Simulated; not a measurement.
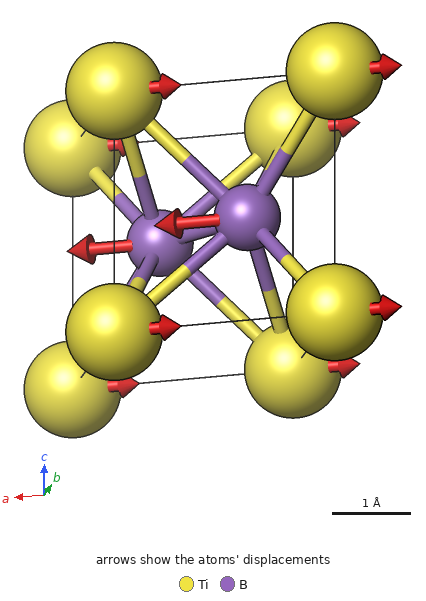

One vibrational mode of a crystal of TiB2 at the zone centre. The red arrows are the displacements of the atoms (eigenvector over the root of the mass), of arbitrary overall length and sign. A ball-and-stick model of the cell of the calculation, seen from a free direction.

Theory: DFT PBE, scalar-relativistic, plane waves, PAW.

Input
```yaml
crystal:
  lattice:
    - [3.0327341902, 0.0, 0.0]
    - [-1.5163670951, 2.6264248517, 0.0]
    - [0.0, 0.0, 3.2241244547]
  atoms:
    - { symbol: Ti, position: [0.0, 0.0, 0.0] }
    - { symbol: B, position: [0.3333333333, 0.6666666667, 0.5] }
    - { symbol: B, position: [0.6666666667, 0.3333333333, 0.5] }
basis:
  ecutwfc: 420
kpoints:
  mp_grid: { grid: [18, 18, 14] }
hamiltonian:
  xc: pbe
scf:
  occupations: { method: fermi_dirac, width: 0.15 }
output:
  eigenvalues: true
phonons:
  method: dfpt
  eigenvectors: true
  qmesh: [3, 3, 2]
  temperatures: { t_max: 1000, t_step: 100 }
  qpath:
    path:
      - [[0.0, 0.0, 0.0], [0.5, 0.0, 0.0], [0.33333333, 0.33333333, 0.0], [0.0, 0.0, 0.0], [0.0, 0.0, 0.5], [0.5, 0.0, 0.5], [0.33333333, 0.33333333, 0.5], [0.0, 0.0, 0.5]]
      - [[0.5, 0.0, 0.5], [0.5, 0.0, 0.0]]
      - [[0.33333333, 0.33333333, 0.5], [0.33333333, 0.33333333, 0.0]]
    npoints: 8
```

Command:
```bash
dft run input.yaml --threads 1 --pin off --max-ram 2560MiB --backend cpu --events-out ev --progress --plain --runs-dir out
```

The frequencies depend somewhat on the k-mesh and the smearing.

> Describe the mode and give its frequency.

This is the E₁u mode (doubly degenerate; one member of the set is drawn) at 509 cm⁻¹, the lowest optical level, infrared-active by symmetry. The B sublattice moves against the Ti sublattice, along a; the kinetic energy is shared as B 69 %, Ti 31 %. In this calculation the crystal has no gap, so free carriers would screen its infrared response.

The PBE phonon run behind this needed 16 min on one thread of Intel Xeon at 2.7 GHz, with a peak memory of 1.5 GiB. The host was shared, and the program was a development build.
